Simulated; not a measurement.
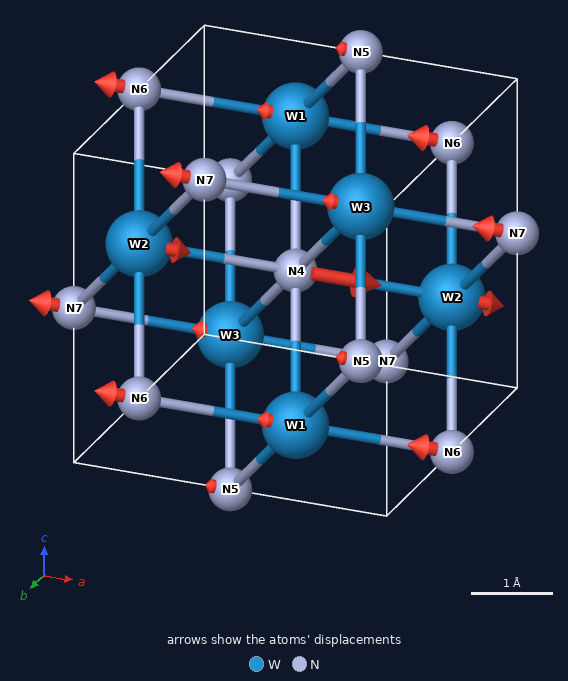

Normal modes of a crystal of W$_{3}$N$_{4}$, space group Pm-3m (No. 221), at the zone centre. The optical levels lie at 312i (×3), 97i (×3), 294 (×3), 395 (×3), 405 (×3), 448 (×3) cm⁻¹. One mode is drawn. The red arrows are the displacements of the atoms (eigenvector over the root of the mass), of arbitrary overall length and sign. The picture is a ball-and-stick view of the cell of the calculation, seen from a free direction.

These are results of DFT PBE, scalar-relativistic, plane waves, PAW, not measurements. (plane-wave cutoff 420 eV; k-point mesh 8 × 8 × 8; occupations fermi dirac; smearing width 0.15 eV; no spin polarisation)

The frequencies depend somewhat on the k-mesh and the smearing.

**To which level does it belong?**

The level at 312i cm⁻¹. This is the T₁u mode (triply degenerate; one member of the set is drawn), the lowest optical level, infrared-active by symmetry. All motion is along a; it mainly bends the N–W bonds; the kinetic energy is shared as W 69 %, N 31 %. In this calculation the crystal has no gap, so free carriers would screen its infrared response. The frequency is imaginary, so the structure is unstable against this distortion. Freezing in the drawn pattern lowers the space group from Pm-3m to P4mm (No. 99).

A run of the PBE phonon calculation behind this took 2 min of wall time on 2 threads of Arm Neoverse V1, with a peak memory of 1.3 GiB. The command was `dft run input.yaml --threads 2 --pin off --max-ram 7168MiB --backend cpu --events-out ev --progress --plain --runs-dir out`. The host was shared, and the program was a development build.
